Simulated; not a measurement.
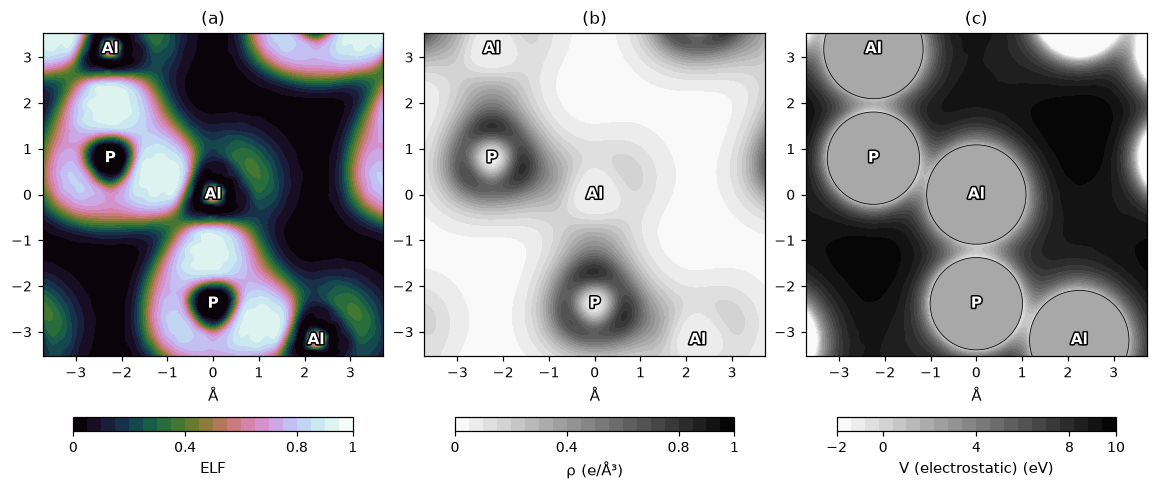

Figure 1: Al6P6H (cell charge +1, with a compensating background) (cell with a defect). (a) electron localisation function; (b) valence electron density; (c) electrostatic potential (local pseudopotential plus Hartree) felt by an electron on the (010) plane of the calculation cell. Grey discs cover the atomic cores in the potential map.

Not relaxed (largest force 1.7 eV/Å); PAW files of the earlier set (soft_1).

These are results of DFT PBE, scalar-relativistic, plane waves, PAW, not measurements.

Core electrons are frozen (PAW), and the valence fields are smoothed inside the atomic spheres.

**What do the fields say about this system?**

- The section cuts through Al and P sites.
- Al–P (2.38 Å): ρ at the midpoint is about 0.49 e/Å³; the ELF peaks at about 0.95 between the atoms: a shared electron pair.
- Between the atoms the lowest density in this plane is 0.02 e/Å³.
- Outside the cores the potential energy rises away from the atoms and is highest about 2.3 Å from the nearest atoms; its zero is arbitrary.

Run time: the PBE single point behind this (13 atoms in its input) took 19 s on 4 threads of Arm Neoverse N1, with a peak memory of 0.65 GiB. The command was `dft run input.yaml --threads 4 --pin off --max-ram 8192MiB --backend cpu --events-out ev --progress --plain --runs-dir out`. The host was shared with other jobs. The program was a development build.
